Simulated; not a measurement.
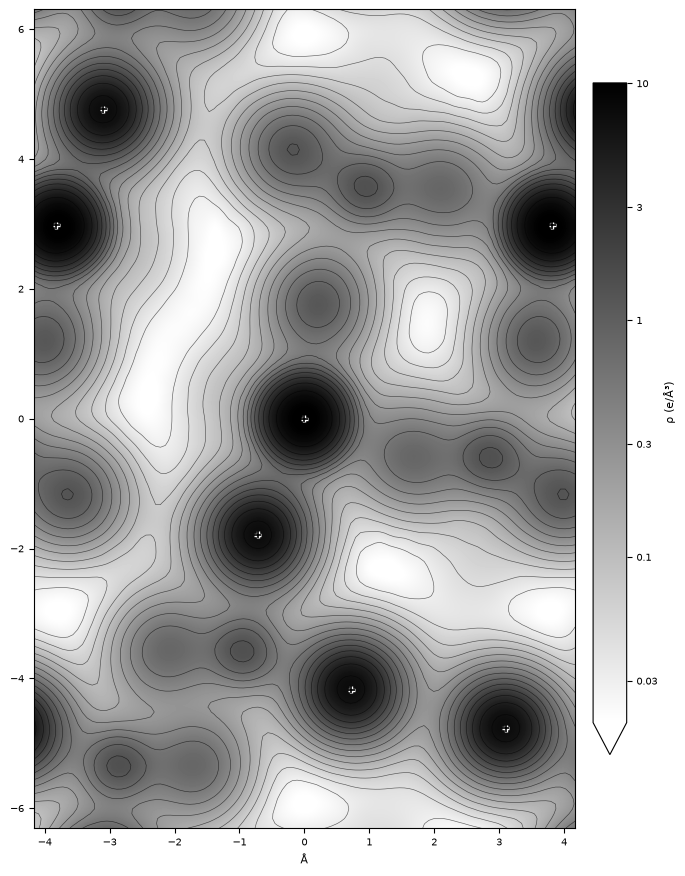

The valence pseudo-density on a plane through atoms (crosses mark nuclei in the plane).

Level of theory: DFT PBEsol, scalar-relativistic, plane waves, PAW.

Candidates:
A. TiO$_{2}$, a = 7.64 Å, b = 7.64 Å, c = 7.64 Å, α = 102.54°, β = 113.04°, γ = 113.04°. Space group I4₁/amd; a cell that goes back to a database of computed crystals (as listed there, or changed since), not necessarily the ambient phase; computed without spin polarisation.
B. Te$_{15}$Pb$_{16}$S (cell with a defect), a = 11.16 Å, b = 11.16 Å, c = 11.16 Å, α = 109.47°, β = 109.47°, γ = 109.47°. 

**Which system is this?**

Candidate A: TiO$_{2}$ on the (011) plane of the calculation cell, which holds Ti and O. Ti–O (1.93 Å): ρ is about 0.76 e/Å³ halfway.

Wall time of the runs: PBEsol single point (30 atoms), 2.4 s; PBEsol relaxation (32 atoms), 24 s. They ran on 8 threads of Arm Neoverse V2. This isn't a like-for-like benchmark. The hosts were shared, so the times are rough. The program was a development build.
